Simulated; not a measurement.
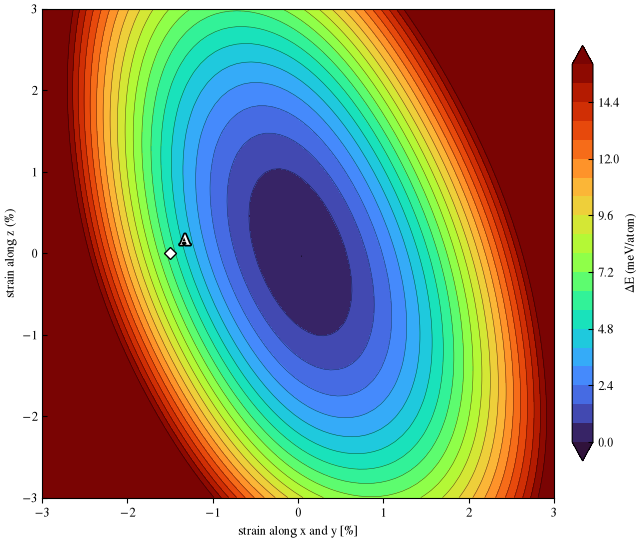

TiAl₃ (Pm-3m, No. 221; 4 atoms in the cell). The cell is strained homogeneously, by one strain along x and y and another along z, with fractional coordinates fixed (x, y and z along the cube axes). Coordinates scanned: (1) strain along x and y; (2) strain along z. The scan uses a 5 × 5 grid. All energies are given in meV/atom relative to the lowest grid point. Theory: DFT PBEsol, scalar-relativistic, plane waves, PAW. Settings: cutoff 420 eV, k-mesh 12×12×12, gaussian smearing 0.15 eV, no spin polarisation.

Drawn: filled contours, one colour for all values above the top of the scale, the point A. Between grid points the surface is interpolated.

Q: Is A at rest? If not, where is it pushed?

A: A, at strain along x and y = −1.5 %, strain along z = 0.0 %, is not a stationary point. The computed force is 8.2 meV/atom for each 1 % towards larger values of strain along x and y and 2.1 meV/atom for each 1 % towards larger values of strain along z.
